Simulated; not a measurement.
**Density-of-states calculation, with input and output: Eu₂Pd₆B (part 1 of 3)**

System: Eu₂Pd₆B (disordered cell, 18 atoms in the cell).
Method: DFT PBE, scalar-relativistic, plane waves, PAW, spin-polarised.

The structure derives from a Materials Project entry. It belongs to a series of runs on one base structure; here: the glass on a finer mesh. Figures and captions count atoms from 1; the log counts them from 0 in places.

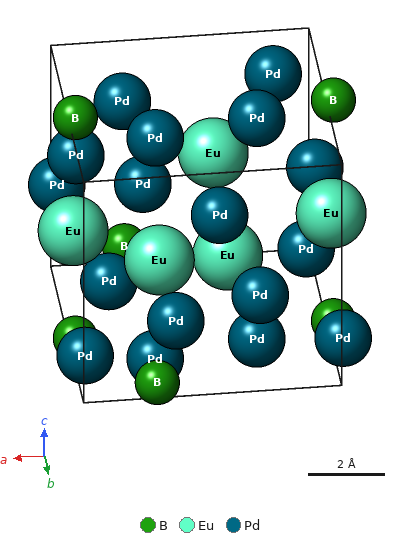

The input geometry (spheres-only view of the cell of the calculation, seen at an oblique angle). An atom can appear more than once, as a periodic image.

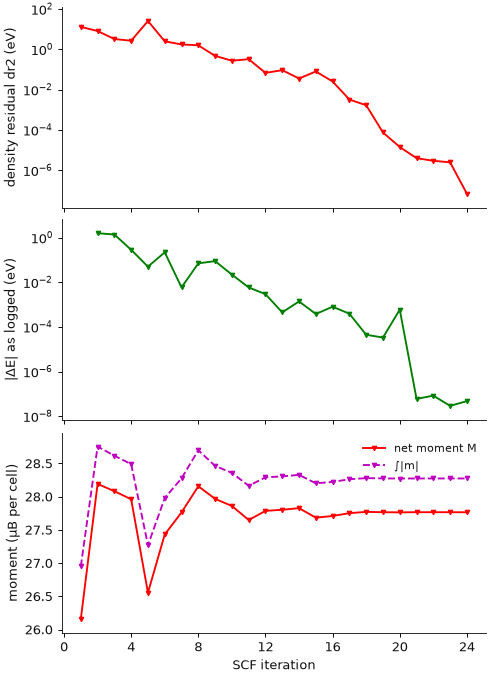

Convergence of the self-consistent field: density residual dr2, size of the energy change and magnetic moment against the SCF iteration. The residual falls unevenly and jumps up by a factor of two or more 2 times on the way down. The net moment goes from 26.2 to 27.8 μB per cell.

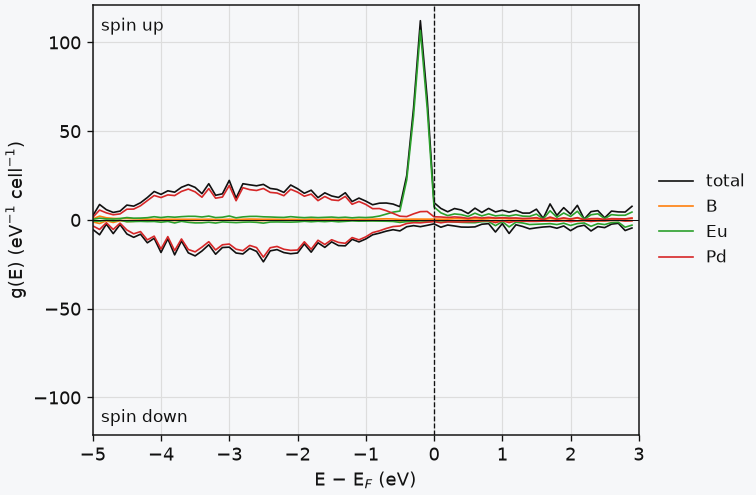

Density of states (projected on Löwdin-orthogonalised atomic shells), with energies from the Fermi level. There are states at the Fermi level: a metal at this level of theory.

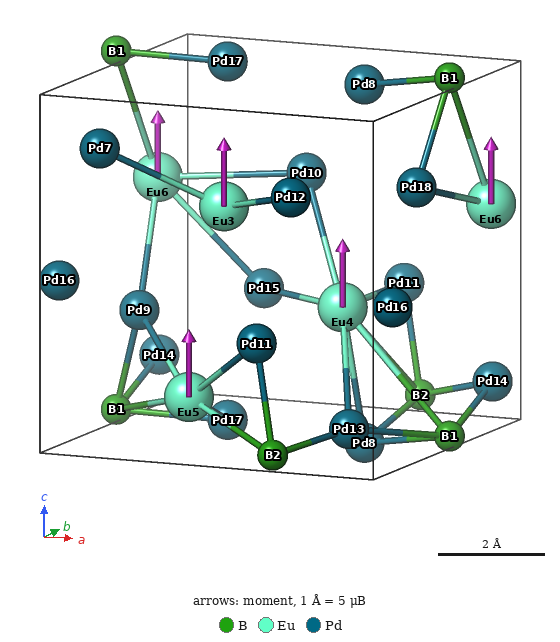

Magnetic moments of the sites as pink arrows (ball-and-stick view of the cell of the calculation, seen slightly off an axis; atoms are numbered from 1 in the order of the input); small moments hardly show. The run is collinear, so the axis drawn is arbitrary. Site moments: Eu3 (6.70 μB); Eu4 (6.65 μB); Eu5 (6.59 μB); Eu6 (6.51 μB). They are counted near the atoms and needn't add up to the moment of the cell.

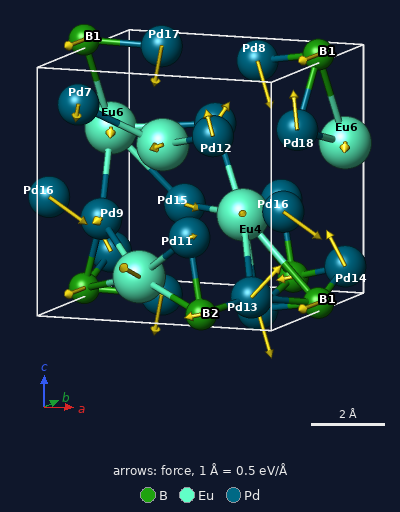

Forces on the atoms as yellow arrows (ball-and-stick view of the cell of the calculation, seen slightly off an axis; atoms are numbered from 1 in the order of the input). The largest act on Pd8 (0.71 eV/Å); Pd17 (0.70 eV/Å); Pd16 (0.67 eV/Å); Pd13 (0.63 eV/Å), among others. The geometry is not a stationary point of this energy.

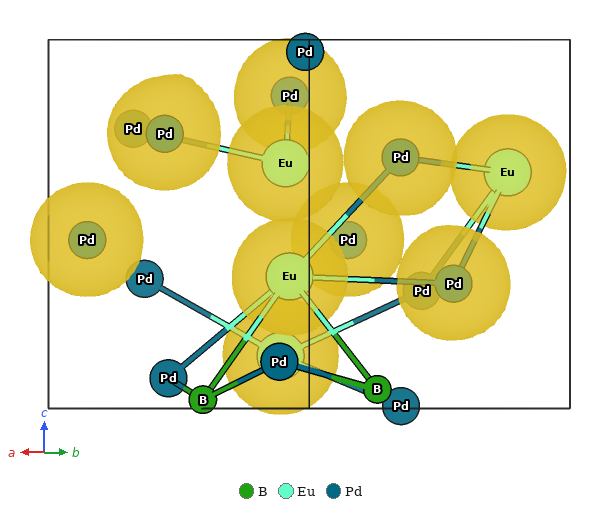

Isosurface of the valence charge density (pseudo) at 0.5 e/Å³ (yellow), seen along [110]. Sticks mark near contacts. The outline is the calculation cell. At this value the density breaks into separate islands; it holds about 85 % of the electrons treated as valence (semicore included). It is pinched off along the Eu–Pd (2.69 Å) and Eu–B (3.02 Å) contacts. On the grid the lowest density along these lines, outside the cores, is 0.68 e/Å³ (B–Pd, 2.06 Å), 0.35 e/Å³ (Eu–Pd, 2.69 Å), 0.15 e/Å³ (Eu–B, 3.02 Å) and 0.63 e/Å³ (B–Pd, 2.11 Å). In a PAW calculation such maps are meaningful between the atoms, not at the nuclei.

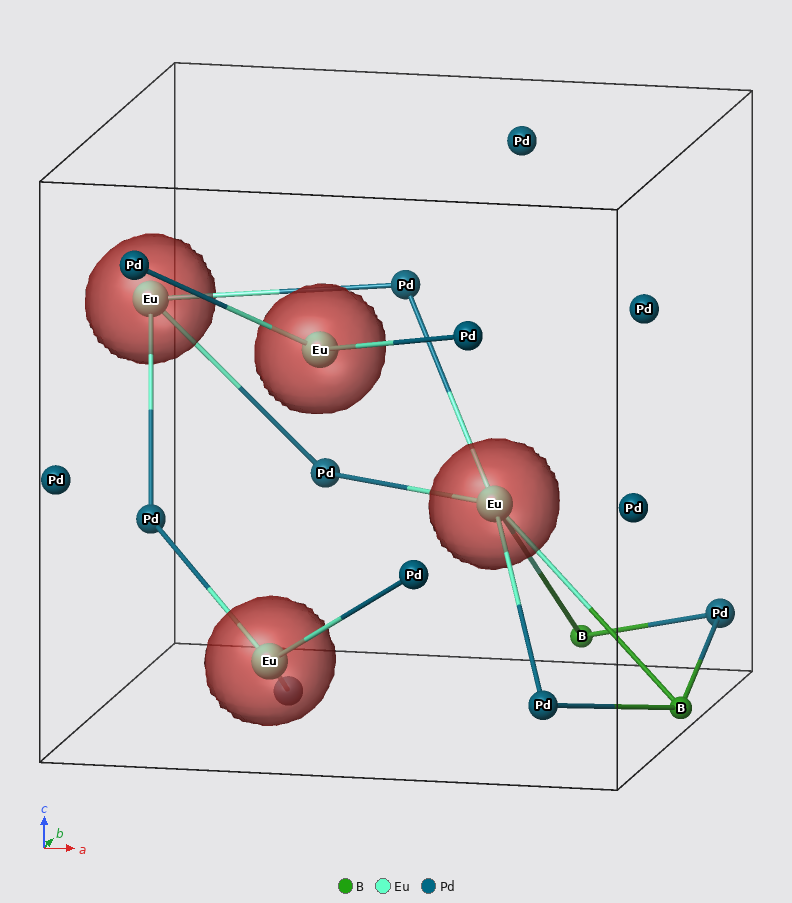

Isosurfaces of the spin density (up minus down) at +0.6 (red) and −0.6 e/Å³ (blue), seen slightly off an axis. Sticks mark near contacts. The outline is the calculation cell. The cell of the calculation (18 atoms) carries 27.8 μB net. Only one sign reaches the isovalue.

The input and output of the run follow.

Input
```yaml
crystal:
  lattice:
    - [6.9257848133, 0.0, 0.0]
    - [0.0, 6.9257848133, 0.0]
    - [0.0, 0.0, 6.9257848133]
  atoms:
    - { symbol: B, position: [0.976890212, 0.5689270073, 0.0240784863] }
    - { symbol: B, position: [0.7107798197, 0.9719440882, 1.0519752384] }
    - { symbol: Eu, position: [0.4107395705, 0.3198127794, 0.6651348453], spin: 7.41 }
    - { symbol: Eu, position: [0.6526400918, 0.5774491408, 0.3580836469], spin: 7.35 }
    - { symbol: Eu, position: [0.3434727484, 0.2337503028, 0.142578764], spin: 7.28 }
    - { symbol: Eu, position: [1.0116252057, 0.7727336561, 0.6402977212], spin: 7.2 }
    - { symbol: Pd, position: [0.1471748634, 0.0726330161, 0.8485110132] }
    - { symbol: Pd, position: [0.6796655464, 0.6640648255, 0.9671442643] }
    - { symbol: Pd, position: [0.0745232173, 0.5053285466, 0.3191420066] }
    - { symbol: Pd, position: [0.4470019606, 0.7971115079, 0.6808797611] }
    - { symbol: Pd, position: [0.6443927542, 0.0131559531, 0.3516700685] }
    - { symbol: Pd, position: [0.728943566, 0.0539380517, 0.7587391403] }
    - { symbol: Pd, position: [0.8087093962, 0.268793216, 0.0819806546] }
    - { symbol: Pd, position: [0.9764452349, 0.8620471867, 0.1269270619] }
    - { symbol: Pd, position: [0.2961194704, 0.8495117709, 0.3385142631] }
    - { symbol: Pd, position: [0.9945100314, 0.143469272, 0.4567784277] }
    - { symbol: Pd, position: [0.2822474431, 0.6343244137, 0.0064902483] }
    - { symbol: Pd, position: [-0.0466490276, 0.3991260586, 0.7449676945] }
basis:
  ecutwfc: 420
kpoints:
  mp_grid: { grid: [2, 2, 2] }
hamiltonian:
  xc: pbe
scf:
  occupations: { method: gaussian, width: 0.05 }
  lower_state_search: "off"
  n_extra_bands: 126
output:
  forces: true
  stress: true
  eigenvalues: true
  populations: true
  hubbard: { sites: [{ species: Eu, l: f }] }
  dos: { projected: true, de: 0.05 }
  bader: true
  write_density: true
  write_potential: true
  elf: true
  volumetric_format: npy
magnetization:
  spin_polarized: true
checkpoint:
  read: start.run
  write: ck
  compress: false
  write_wavefunctions: false
  write_every: 100000
```

Launch command:
```bash
dft run input.yaml --threads 8 --pin off --max-ram 14336MiB --backend cpu --events-out ev --progress --plain --runs-dir out
```

What the program printed
```
Warning: checkpoint.read: spin seed differs: saved 012ce15c56c1…, current ddabdde348b2…; the loaded state replaces the seed-built initial guess (but the starting_ns of a DFT+U solve that opens without the state's occupation matrices), so the run may converge into the producing seed's basin, or, where the symmetry group that follows from this deck's starting moments and starting_ns does not hold the saved magnetisation, lose that magnetisation at its first build. Where atoms have moved since the state was saved, this difference can also decide whether moments are moved with them. A self-consistent run of this deck without the state starts from its starting moments and, under a DFT+U term, its starting_ns
Eu: projections on atomic orbitals take those of the free atom [Kr 4d10] 4f7 5s2 5p6 5d0 6s2, of charge +0.00 (hamiltonian.pseudopotentials.projection_atoms); the dataset's partial waves leave at most 1.0e-3 of an orbital's norm unspanned inside its sphere
scf.n_extra_bands = 126 over 145 filled bands (N_el = 290.0): the run solves 271 bands
Engine: dft, aarch64-unknown-linux-gnu
Pseudopotentials: kind: paw
Pseudopotential: B, paw, valence charge 3, recommended cutoff 420 eV (normal), B.paw
Pseudopotential: Eu, paw, valence charge 17, recommended cutoff 420 eV (normal), Eu.paw
Pseudopotential: Pd, paw, valence charge 18, recommended cutoff 420 eV (normal), Pd.paw
Functional definition: PBE
  parameter kappa = 0.804
  parameter beta = 0.06672455060314922
  exchange = pbe_x(kappa = kappa, mu = beta*pi^2/3)
  correlation = pbe_c(beta = beta)
Crystal: 18 atoms, lattice volume = 332.206 Å³
Basis set: ecut = 420 eV, 6451 PW (Γ), exchange–correlation on 96×96×96 points (8 copies of the dense FFT grid, shifted against one another)
Bands: 271, of which v1, the nominal top of the filled ones, is band 145 counted from 1 (144 counted from 0)
Symmetry: 1 space group operations
Space group: P1 (ITA 1), of the structure as read, at distance tolerance 6.9e-5 Å
Magnetic group: BNS 1.1 (UNI 1), of the structure as read, at distance tolerance 6.9e-5 Å
k-points: 8
Non-local potential: B, projectors of the file, l = 0: 2, l = 1: 2, l = 2: 1
Non-local potential: Eu, projectors of the file, l = 0: 3, l = 1: 2, l = 2: 2, l = 3: 3
Non-local potential: Pd, projectors of the file, l = 0: 2, l = 1: 2, l = 2: 2, l = 3: 1
PAW form: soft (Blöchl's): semilocal exchange-correlation on the pseudo side does not see the compensation charge
PAW one-centre angular grid: B, 110 points (default); XC on 64 Gauss nodes
PAW one-centre angular grid: Eu, 590 points (default); XC on 64 Gauss nodes
PAW one-centre angular grid: Pd, 590 points (default); XC on 64 Gauss nodes
Initial density: read from a saved state, or passed on in memory by an earlier SCF of this step, an earlier step, the calling program or the single point that the run made first
Stability of the state it starts from, as read at its close in the collinear treatment: not read negative (Ritz values of 1 − χ₀K, real part plus size of imaginary part, from 0.88 to 1.1, by its mixing steps under no symmetry); its run was given moments
Starting moments: Σ|m| = 29.24 μB on 4 of 18 sites; this step starts from the density that it was given
Initial wavefunctions: pseudopotential atomic-orbital guess
Functional: x = pbe(κ = 0.804, μ = 0.2195149727645171), c = pbe(β = 0.06672455060314922)
```

Timing: the PBE single point behind this (18 atoms in its input) took 47 s on 8 threads of Arm Neoverse V2, with a peak memory of 3 GiB. The host was shared, and the program was a development build.
